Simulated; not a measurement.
Zr10NO19 (cell charge +1, with a compensating background) (cell with a defect)

The calculation's input:

```
crystal:
  lattice:
    - [2.0155992975, -6.0467978926, 5.3802048142]
    - [-6.0467978926, -2.0155992975, -5.3802048142]
    - [6.0467978926, 2.0155992975, -5.3802048142]
  atoms:
    - { symbol: Zr, position: [0.2010612231, 0.799223331, 0.4007062682] }
    - { symbol: Zr, position: [0.6001926989, 0.3998314945, 0.1990163743] }
    - { symbol: Zr, position: [0.4004048662, 0.5992000579, 0.7998592537] }
    - { symbol: Zr, position: [0.7995544983, 0.2000134259, 0.5983953617] }
    - { symbol: Zr, position: [0.9979292415, 1.0019881491, 1.0024354374] }
    - { symbol: Zr, position: [0.8976297927, 0.3554546935, 0.0473036022] }
    - { symbol: Zr, position: [0.2993054513, 0.9475668929, 0.8515209541] }
    - { symbol: Zr, position: [0.1066340193, 0.1508170955, 0.4580442236] }
    - { symbol: Zr, position: [0.5003134588, 0.7493126224, 0.2492546102] }
    - { symbol: Zr, position: [0.7012990437, 0.5525714504, 0.6484716976] }
    - { symbol: "N", position: [0.0016518834, 0.2117297208, 0.2112936041] }
    - { symbol: O, position: [0.3997218268, 0.7997056764, 0.0012971326] }
    - { symbol: O, position: [0.2052646894, -0.0012099277, 0.6049567992] }
    - { symbol: O, position: [0.6007270181, 0.6018362181, 0.400155798] }
    - { symbol: O, position: [0.7951138662, 0.3999098788, 0.7936679362] }
    - { symbol: O, position: [0.200868978, 0.5961292542, 0.1994979408] }
    - { symbol: O, position: [0.6012220608, 0.1966797952, 1.0015711584] }
    - { symbol: O, position: [0.3993470039, 0.4007136659, 0.5956699495] }
    - { symbol: O, position: [0.7997234982, 0.998977059, 0.3954982876] }
    - { symbol: O, position: [1.0002940775, 0.797962396, 0.7978930126] }
    - { symbol: O, position: [0.8959877025, 0.1475535384, 0.8459944772] }
    - { symbol: O, position: [0.2978536371, 0.7447401528, 0.6482760152] }
    - { symbol: O, position: [0.1048278137, 0.9505107209, 0.2518675007] }
    - { symbol: O, position: [0.5003696161, 0.5486438284, 0.0485430947] }
    - { symbol: O, position: [0.7029515544, 0.3509156812, 0.447163046] }
    - { symbol: O, position: [0.8967054483, 0.5568053016, 0.2450429947] }
    - { symbol: O, position: [0.2984626801, 0.1515127949, 0.0500534088] }
    - { symbol: O, position: [0.1039075253, 0.3487453918, 0.6603033434] }
    - { symbol: O, position: [0.5003259873, 0.9500054227, 0.4499539405] }
    - { symbol: O, position: [0.7021660765, 0.7519645368, 0.8533034608] }
  host:
    lattice:
      - [-2.0155992975, 2.0155992975, 5.3802048142]
      - [2.0155992975, -2.0155992975, 5.3802048142]
      - [2.0155992975, 2.0155992975, -5.3802048142]
    atoms:
      - { symbol: Zr, position: [0.0, 0.0, 0.0] }
      - { symbol: Zr, position: [0.75, 0.25, 0.5] }
      - { symbol: O, position: [0.7988187037, 0.7988187037, 0.0] }
      - { symbol: O, position: [0.2011812963, 0.2011812963, 0.0] }
      - { symbol: O, position: [0.9511812963, 0.4511812963, 0.5] }
      - { symbol: O, position: [0.5488187037, 0.0488187037, 0.5] }
total_charge: 1
basis:
  ecutwfc: 420
  xc_grid: 2
kpoints:
  mp_grid: { grid: [2, 2, 2], shift: [0.5, 0.5, 0.5] }
hamiltonian:
  xc: pbe
scf:
  occupations: { method: gaussian, width: 0.01 }
output:
  forces: true
  stress: false
  eigenvalues: true
  charged_corrections:
    defect_position: [0.0, 0.2011813, 0.2011813]
    epsilon: [[18.1445, 0.0, 0.0], [0.0, 18.1445, 0.0], [0.0, 0.0, 14.8042]]
  write_density: true
  write_potential: true
  elf: true
  volumetric_format: npy
relax:
  adjacent_minimum: "off"
  f_tol: 0.025
  max_steps: 45
```

Launched as:

```sh
dft run input.yaml --threads 4 --pin off --max-ram 10240MiB --backend cpu --events-out ev --progress --plain --runs-dir out
```

The fields are those of the relaxed geometry.

Computed with DFT PBE, scalar-relativistic, plane waves, PAW.

Core electrons are frozen (PAW), and the valence fields are smoothed inside the atomic spheres.

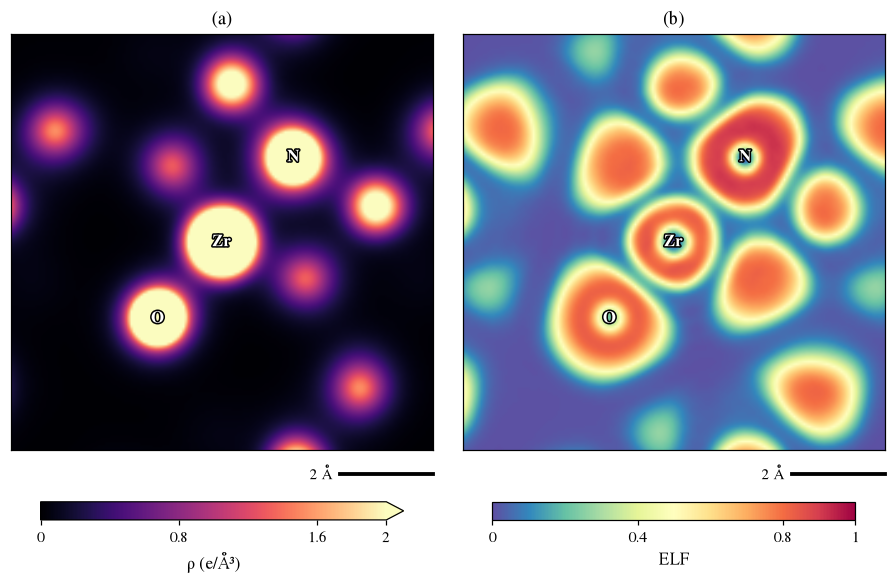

Figure 1. (a) valence pseudo-density; (b) ELF on the (100) plane of the calculation cell.

Describe what can be read from this map.

The section cuts through Zr, N and O sites. Atoms just off the plane (Zr, 0.7 Å away and O, 0.7 Å away) can leave unmarked features too. Zr–O (2.14 Å): ρ is about 0.61 e/Å³ halfway; the ELF peaks at about 0.80 in the valence shell of O, 0.6 Å from its nucleus, and drops to about 0.20 between the two atoms; no localised pair shows between them. Zr–N (2.38 Å): ρ at the midpoint is about 0.41 e/Å³; the ELF peaks at about 0.90 in the valence shell of N, 0.7 Å from its nucleus, and is about 0.20 at the midpoint (no localised pair shows between them). Between the atoms the lowest density in this plane is 0.01 e/Å³. The features right at Zr lie inside the PAW spheres, where the map follows smoothed inner orbitals and isn't to be read closely.

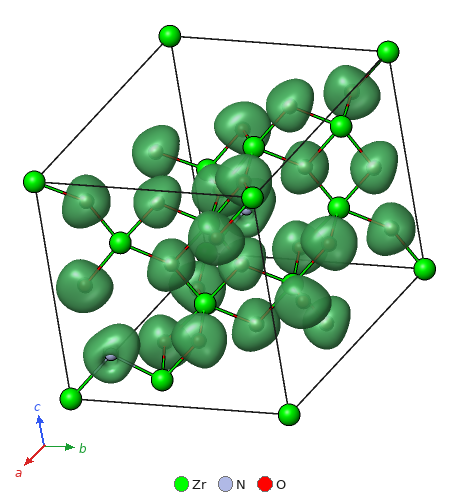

Figure 2. Isosurface of the electron localisation function at 0.6 (green), seen at an oblique angle. Only the valence region is drawn (cores and ρ < 0.01 e/Å³ removed). Sticks mark near contacts.

What do the ELF domains correspond to?

The ELF exceeds this value in one region wrapped around N (its valence shell) and 19 regions wrapped around O (the valence shell of each), counted in one cell of 30 atoms. Regions shared between cells count once. Profiles from the grid: Zr–O (2.05 Å): the ELF peaks at about 0.85 in the valence shell of O, 0.6 Å from its nucleus, and drops to about 0.20 between the two atoms: no localised pair shows between them. Zr–N (2.16 Å): the ELF peaks at about 0.90 in the valence shell of N, 0.6 Å from its nucleus, and drops to about 0.25 between the two atoms: no shared electron pair shows on this line.

Timing: the PBE relaxation behind this (30 atoms in its input) took 60 s of wall time on 4 threads of Intel Xeon Platinum 8259CL (Skylake/Cascade Lake), with a peak memory of 1.6 GiB. The machine was shared with other jobs. The program was a development build.
